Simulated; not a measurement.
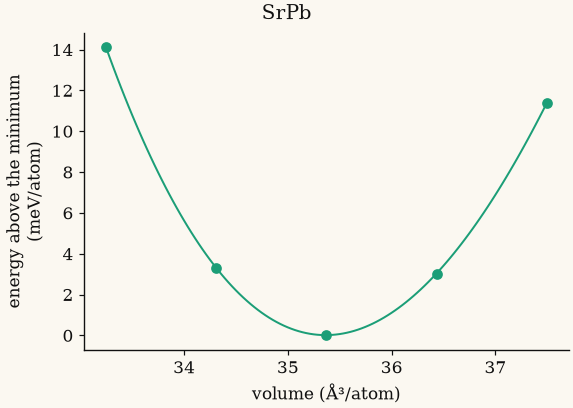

The plot gives the computed energy above the minimum against volume for SrPb, space group Cmcm (No. 63).

Starting cell:
```xyz
4
Lattice="2.5164 -6.0981 0.0000 2.5164 6.0981 0.0000 0.0000 0.0000 4.6102" Properties=species:S:1:pos:R:3 pbc="T T T"
Sr    2.5164   -4.4632    1.1525
Sr    2.5164    4.4632    3.4576
Pb    2.5164   -1.0306    1.1525
Pb    2.5164    1.0306    3.4576
```

Computed with an electronic-structure code: third-order Birch-Murnaghan fit to density functional energies at scaled volumes of the given relaxed cell, shape and atoms relaxed at each volume; energies count from the fitted minimum; plane waves with PAW datasets, Γ-centred k mesh. Level: PBEsol, no spin polarisation.

```tsv
setting	value
wave cutoff	420 eV
k mesh	10×10×10
occupations	Gaussian
smearing width	0.1 eV
```

From this curve and the settings, what does the calculation give for the pressure at the same points?

The pressure falls from 2.26 GPa at volume 33.249 Å³/atom to −1.61 GPa at 37.494 Å³/atom, and changes sign near 35.4 Å³/atom.

| volume (Å³/atom) | pressure (GPa) |
| --- | --- |
| 33.249 | 2.26 |
| 34.310 | 1.03 |
| 35.371 | 0.00 |
| 36.433 | −0.88 |
| 37.494 | −1.61 |

Wall time of the runs with 4 atoms in the input, where recorded: PBEsol cell relaxation, 5.7 min; PBEsol fixed-volume relaxation (4 runs), 5.4 to 7 min each. They ran on one thread of various AMD EPYC, Arm Neoverse and Intel Xeon processors. Each time covers all that its run computed. The hosts were shared, so the times are rough. The program was a development build.
